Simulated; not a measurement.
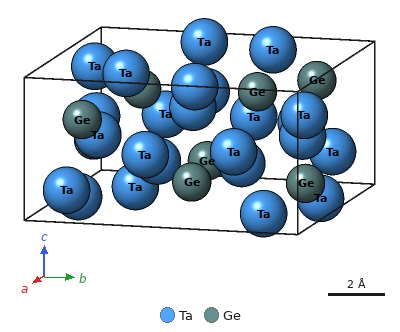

This is the input geometry for a relaxation of solid Ta₃Ge (built on the database_86 type). A spheres-only model of the cell of the calculation, seen slightly off an axis.

Case: structure listed in a database for this formula (P4_2/n, No. 86).

Level of theory: DFT PBE, scalar-relativistic, plane waves, PAW.

Input
```yaml
crystal:
  lattice:
    - [10.2620470313, 0.0, 0.0]
    - [0.0, 10.2620470313, 0.0]
    - [0.0, 0.0, 5.2535856]
  atoms:
    - { symbol: Ta, position: [0.64934896, 0.51792142, 0.71978576] }
    - { symbol: Ta, position: [0.98207858, 0.14934896, 0.21978576] }
    - { symbol: Ta, position: [0.41464868, 0.09903823, 0.53374905] }
    - { symbol: Ta, position: [0.90096177, 0.41464868, 0.46625095] }
    - { symbol: Ta, position: [0.81227506, 0.71258946, 0.48457352] }
    - { symbol: Ta, position: [0.21258946, 0.68772494, 0.98457352] }
    - { symbol: Ta, position: [0.85065104, 0.98207858, 0.78021424] }
    - { symbol: Ta, position: [0.71258946, 0.18772494, 0.51542648] }
    - { symbol: Ta, position: [0.59903823, 0.08535132, 0.03374905] }
    - { symbol: Ta, position: [0.14934896, 0.01792142, 0.78021424] }
    - { symbol: Ta, position: [0.35065104, 0.48207858, 0.71978576] }
    - { symbol: Ta, position: [0.78741054, 0.31227506, 0.98457352] }
    - { symbol: Ta, position: [0.48207858, 0.64934896, 0.28021424] }
    - { symbol: Ta, position: [0.08535132, 0.40096177, 0.96625095] }
    - { symbol: Ta, position: [0.31227506, 0.21258946, 0.01542648] }
    - { symbol: Ta, position: [0.51792142, 0.35065104, 0.28021424] }
    - { symbol: Ta, position: [0.01792142, 0.85065104, 0.21978576] }
    - { symbol: Ta, position: [0.40096177, 0.91464868, 0.03374905] }
    - { symbol: Ta, position: [0.68772494, 0.78741054, 0.01542648] }
    - { symbol: Ta, position: [0.91464868, 0.59903823, 0.96625095] }
    - { symbol: Ta, position: [0.09903823, 0.58535132, 0.46625095] }
    - { symbol: Ta, position: [0.28741054, 0.81227506, 0.51542648] }
    - { symbol: Ta, position: [0.18772494, 0.28741054, 0.48457352] }
    - { symbol: Ta, position: [0.58535132, 0.90096177, 0.53374905] }
    - { symbol: Ge, position: [0.7963911, 0.97118537, 0.28380809] }
    - { symbol: Ge, position: [0.52881463, 0.2963911, 0.7838081] }
    - { symbol: Ge, position: [0.02881463, 0.7963911, 0.7161919] }
    - { symbol: Ge, position: [0.47118537, 0.7036089, 0.7838081] }
    - { symbol: Ge, position: [0.97118537, 0.2036089, 0.7161919] }
    - { symbol: Ge, position: [0.2963911, 0.47118537, 0.21619191] }
    - { symbol: Ge, position: [0.2036089, 0.02881463, 0.28380809] }
    - { symbol: Ge, position: [0.7036089, 0.52881463, 0.21619191] }
basis:
  ecutwfc: 420
kpoints:
  mp_grid: { grid: [4, 4, 8] }
hamiltonian:
  xc: pbe
scf:
  occupations: { method: gaussian, width: 0.1 }
output:
  forces: true
  stress: true
  eigenvalues: true
  write_density: true
  write_potential: true
  elf: true
  volumetric_format: npy
relax:
  adjacent_minimum: "off"
  f_tol: 0.01
  max_steps: 80
  cell: { stress_tol: 0.05 }
```

Run as
```bash
dft run input.yaml --threads 4 --pin off --max-ram 10240MiB --backend cpu --events-out ev --progress --plain --runs-dir out
```

Where does the relaxation end?

The energy falls by 1.9 meV per atom in 3 accepted moves (5 points after the start). Largest force component: 0.09 eV/Å at the start, 0.004 eV/Å at the end. Pressure: 2.62 GPa at the start and 0.01 GPa at the end. The line search rejected the trial step at point 1 of the run, counted from 0. At 1 point the geometry stayed and the basis and grid were re-selected for the new cell (energy shift of 0.1 meV per atom at most each time). The largest moves relative to the cell, 0.008 Å, are those of 16 atoms (Ta3, Ta4, Ta5, Ta6 and others). Ta18 goes in a general direction near −c. Largest moves by element: Ta 0.008 Å, Ge 0.006 Å. The drawn cell changes as follows: a = b 10.262 → 10.309 Å (+0.5 %), c 5.254 → 5.272 Å (+0.3 %); the volume changes by +1.3 %. Some distances before and after: Ta12–Ge26 2.860 → 2.882 Å, Ta10–Ta17 3.178 → 3.198 Å, Ta13–Ta16 3.087 → 3.107 Å, Ta15–Ta23 2.881 → 2.900 Å. The space group stays P4_2/n (No. 86). The run took 11 min on 4 threads of Arm Neoverse V2 (shared host), peak memory 4.7 GiB.
